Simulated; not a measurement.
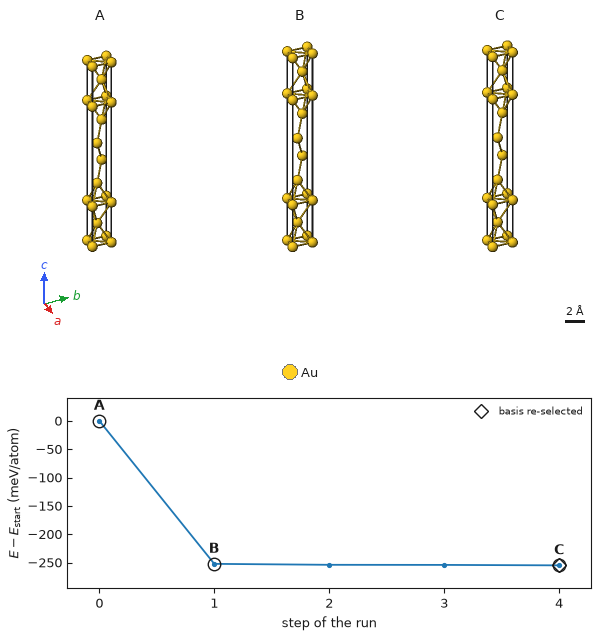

Frames of a relaxation of crystalline Au (a generated structure, set up in R-3m) (coarse preliminary run), marked on the history of the run. The picture is a ball-and-stick view of the conventional cell (3 times the calculation's cell), seen slightly off an axis. Lengths and directions refer to the drawn axes.

Case: Ag → Au on all its sites, cell and atoms relaxed.

The calculation used DFT PBEsol, scalar-relativistic, plane waves, PAW.

Input
```yaml
crystal:
  lattice:
    - [1.3732921441, 0.792870589, 6.7207604737]
    - [-1.3732921441, 0.792870589, 6.7207604737]
    - [0.0, -1.5857411781, 6.7207604737]
  atoms:
    - { symbol: Au, position: [0.0, 0.0, 0.0] }
    - { symbol: Au, position: [0.7776871195, 0.7776871195, 0.7776871195] }
    - { symbol: Au, position: [0.2223128805, 0.2223128805, 0.2223128805] }
basis:
  ecutwfc: 420
kpoints:
  mp_grid: { grid: [12, 12, 12] }
hamiltonian:
  xc: pbesol
scf:
  occupations: { method: gaussian, width: 0.1 }
output:
  forces: true
  stress: true
  eigenvalues: true
relax:
  adjacent_minimum: "off"
  f_tol: 0.05
  max_steps: 60
  cell: { stress_tol: 0.5 }
```

Command:
```bash
dft run input.yaml --threads 1 --pin off --max-ram 2560MiB --backend cpu --events-out ev --progress --plain --runs-dir out
```

Q: Describe the path.

A: After 3 accepted moves (4 points after the start) the energy has fallen by 255 meV per atom. The largest force component goes from 0.048 to 0.0023 eV/Å. The pressure goes from 40.42 to 0.02 GPa. The SCF was repeated once at an unchanged geometry on a basis and grid sized afresh for the cell, which shifted the energy by 0.8 meV per atom at most. The atoms keep their places relative to the cell (all moves are under 0.005 Å). The volume changes by +16.3 %, with a = b 2.747 → 2.883 Å (+5.0 %), c 20.162 → 21.284 Å (+5.6 %). Near-neighbour distances that change, for instance: Au2–Au3 2.748 → 2.900 Å, Au1–Au2 2.743 → 2.888 Å, Au1–Au1 2.747 → 2.883 Å. The space group stays R-3m (No. 166). Cost: 53 s on 1 thread of Arm Neoverse V2, on a shared host, peak memory 0.49 GiB. Energy changes below include the shifts from bases selected anew. From step 0 to 1: volume +14.7 %, energy −252 meV per atom. From step 1 to 4: volume +1.4 %, energy −2.6 meV per atom.

| step | E − E(0), meV/atom | largest force component, eV/Å | pressure, GPa | volume, Å³/atom | note |
| --- | --- | --- | --- | --- | --- |
| 0 | 0.00 | 0.0483 | 40.42 | 14.636 |  |
| 1 | -252.28 | 0.0011 | 2.55 | 16.788 |  |
| 2 | -253.95 | 0.0024 | 0.74 | 16.955 |  |
| 3 | -254.12 | 0.0024 | 0.00 | 17.026 |  |
| 4 | -254.91 | 0.0023 | 0.02 | 17.026 | same geometry, new basis |
